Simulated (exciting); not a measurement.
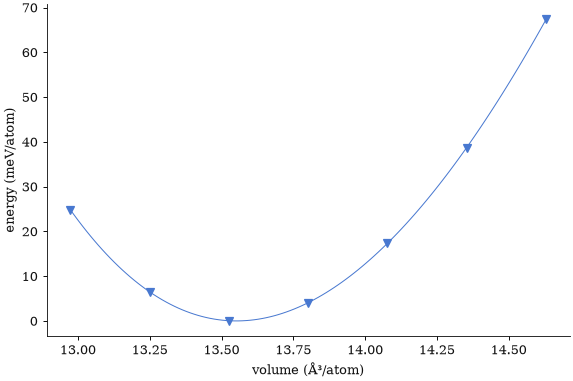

The picture above shows the energy against volume for Rh, space group P6_3/mmc (No. 194).

Cell as given: a = 2.692 Å, b = 2.692 Å, c = 8.798 Å, α = 90.00°, β = 90.00°, γ = 120.00°; 4 atoms.

Method: all-electron LAPW DFT, no spin polarisation; energies at scaled volumes of the given cell, shape and fractions fixed, counted from the fit's minimum, third-order Birch-Murnaghan fit (exciting sodium). Level: PBEsol.

- k mesh: 11×11×3
- occupations: Fermi–Dirac
- smearing width: 0.05 eV
- potentials: all electron LAPW+lo, shipped species files
- program settings: rgkmax 9

Give the fitted equation-of-state parameters.

Answer. A third-order Birch–Murnaghan fit gives V0 = 13.55 Å³/atom, B0 = 295 GPa and B′ = 5.2.

Limits of the calculation: the atomic fractions, and in a volume scan the shape, are frozen while scaling, which makes layered, chain and framework solids too stiff.

Time and hardware: 7 of the runs behind this (PBEsol equation of state; inputs of 4 atoms) took 1.9 to 2.7 min of wall time each (median 2.2 min), on one thread of AMD EPYC 7R43 (Zen 3). Launch command: `OMP_NUM_THREADS=1 exciting_smp`. The hosts were shared, so the times are rough.
